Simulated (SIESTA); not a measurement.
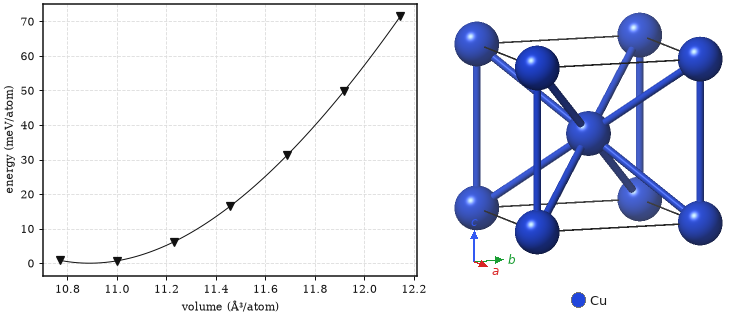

Plotted: energy against volume for Cu, space group I4/mmm (No. 139). The conventional cell is drawn beside the plot.

The given structure:
```cif
data_structure
_symmetry_space_group_name_H-M 'P 1'
_symmetry_Int_Tables_number 1
_cell_length_a 2.4611
_cell_length_b 2.4611
_cell_length_c 2.4611
_cell_angle_alpha 108.218
_cell_angle_beta 108.218
_cell_angle_gamma 112.008
_cell_volume 11.46
loop_
_atom_site_label
_atom_site_type_symbol
_atom_site_fract_x
_atom_site_fract_y
_atom_site_fract_z
_atom_site_occupancy
Cu1 Cu 0.00000 0.00000 0.00000 1
```

How it was computed, with SIESTA 5.4.2: DFT in numerical atomic orbitals with pseudopotentials, no spin polarisation; energies at scaled volumes of the given cell, shape and fractions fixed, counted from the fit's minimum, third-order Birch-Murnaghan fit. Level: LDA.

- k mesh: 13×13×13
- occupations: Fermi–Dirac
- smearing width: 0.05 eV
- potentials: PseudoDojo 0.4 standard, converted to PSML, two zetas on semicore shells
- program settings: basis DZP, mesh cutoff 800 Ry

From this curve and the settings, what does the calculation give for the pressure at the same points?

The pressure falls from 2.31 GPa at volume 10.77 Å³/atom to −16.25 GPa at 12.15 Å³/atom, and changes sign near 10.89 Å³/atom.

```json
{"volume (Å³/atom)": "10.77", "pressure (GPa)": "2.31"}
{"volume (Å³/atom)": "11.00", "pressure (GPa)": "-1.98"}
{"volume (Å³/atom)": "11.23", "pressure (GPa)": "-5.56"}
{"volume (Å³/atom)": "11.46", "pressure (GPa)": "-8.91"}
{"volume (Å³/atom)": "11.69", "pressure (GPa)": "-11.51"}
{"volume (Å³/atom)": "11.92", "pressure (GPa)": "-14.17"}
{"volume (Å³/atom)": "12.15", "pressure (GPa)": "-16.25"}
```

Limits of the calculation: mulliken charges mean little with such far-reaching orbitals; short basis over semicore shells; the atomic fractions, and in a volume scan the shape, are frozen while scaling, which makes layered, chain and framework solids too stiff.

Timing: the LDA equation of state behind this took 2.4 min of wall time on one thread of Arm Neoverse V2. The host was shared with other jobs.
